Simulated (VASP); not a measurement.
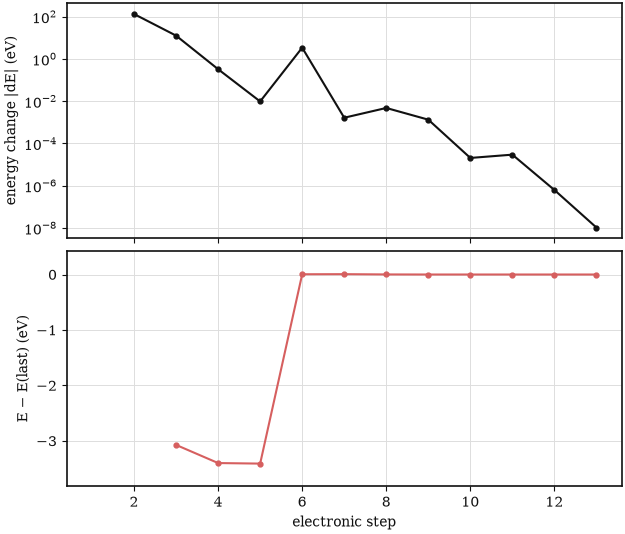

Figure. Electronic steps of a calculation: energy change |dE|, free energy less its last value. The run: SnSe (Fm-3m, 2 atoms in the cell; hydrostatic strain −1.1%), by DFT, r2SCAN, plane waves, PAW (VASP 6.6.1); cutoff 520 eV, 8×8×8 k-mesh, Fermi–Dirac smearing of 0.02 eV. The first two energies lie far off the scale and aren't drawn.

Converged, in 13 steps. The energy change falls unevenly and jumps up by a factor of two or more twice on the way down, most sharply at step 6 (by a factor of about 400). The jump at step 6 comes where the charge density, held fixed for the first 5 steps, starts to be updated. The energy change starts near 100 and ends near 10⁻⁸ eV.

Time and hardware: the r2SCAN single point behind this (2 atoms in its input) needed 74 s (wall time) on one MPI rank of Intel Xeon Platinum 8488C. Command: `mpirun -np 1 vasp_std`. The host was shared with other jobs, which can slow a run.
